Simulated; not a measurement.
Structure data:

```
Cr Fe O
1.0
     5.02699    0.00000    0.00000
    -2.51350    4.35350    0.00000
     0.00000    0.00000   13.71602
Cr Fe O
6 6 18
Direct
  0.33333 0.66667 0.01029
  0.33333 0.66667 0.32304
  0.00000 0.00000 0.34363
  0.00000 0.00000 0.65637
  0.66667 0.33333 0.67696
  0.66667 0.33333 0.98971
  0.00000 0.00000 0.13722
  0.66667 0.33333 0.19612
  0.66667 0.33333 0.47055
  0.33333 0.66667 0.52945
  0.33333 0.66667 0.80388
  0.00000 0.00000 0.86278
  0.30441 0.98834 0.25445
  0.01166 0.31607 0.25445
  0.68393 0.69559 0.25445
  0.36226 0.34500 0.07888
  0.65500 0.01726 0.07888
  0.98274 0.63774 0.07888
  0.97108 0.32167 0.58779
  0.67833 0.64941 0.58779
  0.35059 0.02892 0.58779
  0.02892 0.67833 0.41221
  0.32167 0.35059 0.41221
  0.64941 0.97108 0.41221
  0.63774 0.65500 0.92112
  0.34500 0.98274 0.92112
  0.01726 0.36226 0.92112
  0.69559 0.01166 0.74555
  0.98834 0.68393 0.74555
  0.31607 0.30441 0.74555
```

Question: Interpret the file: composition, symmetry and coordination.

Answer: The formula is CrFeO$_{3}$. It takes space group R-3 (No. 148) on a rhombohedral (trigonal R) lattice. In the cell are 6 Cr, 6 Fe, 18 O, which makes 6 formula units. Around each Cr lie six O in a distorted octahedral arrangement at 1.94 to 1.98 Å. The neighbours of Fe are six O at 1.95 to 2.24 Å. Each O atom is coordinated by two Cr and two Fe (1.94 to 1.98 Å to Cr, 1.95 to 2.24 Å to Fe). Some metal-metal contacts may not be counted. The bonds build a three-dimensional framework.

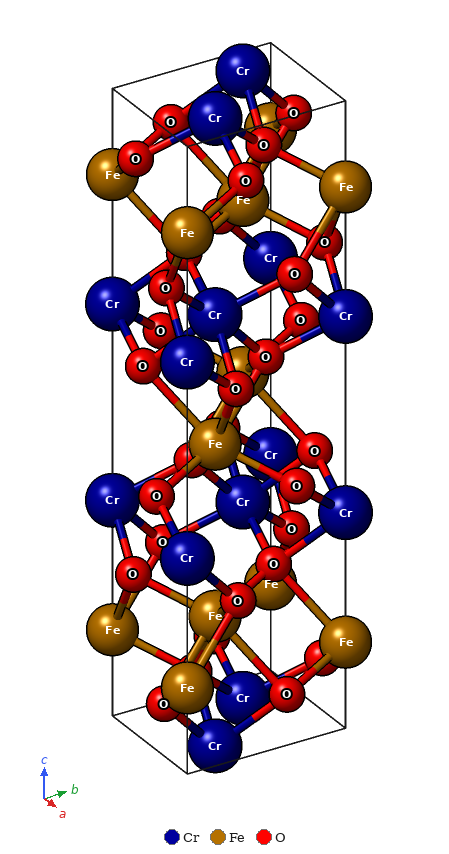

Shown here is a ball-and-stick view of the crystal, taken slightly off an axis. Lines trace the edges of the conventional unit cell. Colours: chromium blue, iron orange, oxygen red.

The model was built from a structure as deposited in the Crystallography Open Database. Atoms and cell were optimised with DFT PBE, scalar-relativistic, plane waves, PAW.

The PBE cell relaxation behind this (10 atoms in its input) needed 34 min on one thread of Intel Xeon 6975P-C (Granite Rapids), with a peak memory of 2.4 GiB. Launch command: `dft run input.yaml --threads 1 --pin off --max-ram 2560MiB --backend cpu --events-out ev --progress --plain --runs-dir out`. The host was shared, so the time is rough. The program was a development build.
